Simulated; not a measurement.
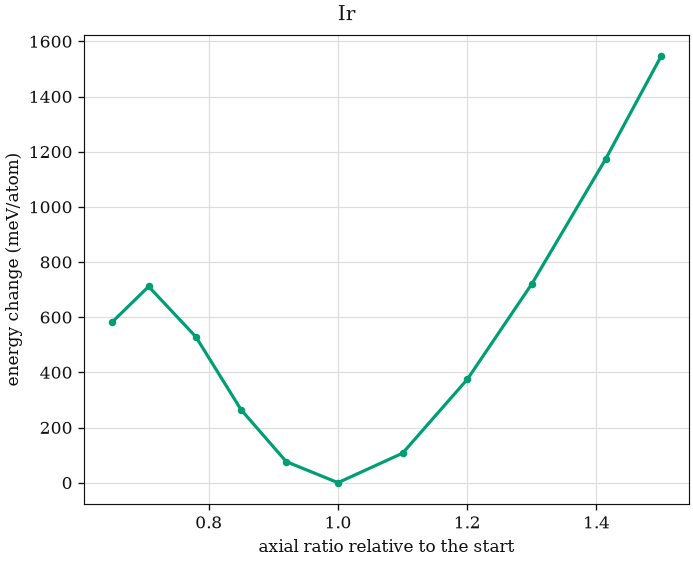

Plotted: energy change against relative axial ratio for Ir, space group Fm-3m (No. 225).

The given structure:
```xyz
1
Lattice="0.0000 1.9197 1.9197 1.9197 0.0000 1.9197 1.9197 1.9197 0.0000" Properties=species:S:1:pos:R:3 pbc="T T T"
Ir    0.0000    0.0000    0.0000
```

How it was computed, with an electronic-structure code: deformation of a crystal at fixed volume, lengths along the axis scaled against those across it, fractional coordinates fixed, by plane-wave density functional theory with PAW datasets, free energies less that of the undisturbed cell, pressure positive in compression; scalar-relativistic. Level: r2SCAN, no spin polarisation.

- wave cutoff: 500 eV
- k mesh: 24×24×24
- occupations: Gaussian
- smearing width: 0.15 eV
- k shift: (0, 0, 0) (mesh steps)
- start: as given
- path: tetragonal
- axis direction: (0, 0, 1) (Cartesian unit vector)

From this curve and the settings, what does the calculation give for the pressure at the same points?

The pressure goes from 12.6 GPa at relative axial ratio 0.650 to 49.4 GPa at 1.500, not monotonically, with a low of 1.5 GPa at 1.000.

```
axial ratio relative to the start  pressure (GPa)
                            0.650            12.6
                            0.707            14.5
                            0.780            11.2
                            0.850             6.4
                            0.920             3.0
                            1.000             1.5
                            1.100             3.9
                            1.200            10.4
                            1.300            20.5
                            1.414            35.5
                            1.500            49.4
```

Note: reference crystal is not relaxed.

Timing: 11 of the runs behind this (r2SCAN single point) took 8.5 to 22 s of wall time each (median 17 s), on one thread of AMD EPYC 7R43 (Zen 3). Launch command: `dft run input.yaml --threads 1 --pin off --max-ram 2560MiB --backend cpu --events-out ev --progress --plain --runs-dir out`. The hosts were shared, so the times are rough. The program was a development build.
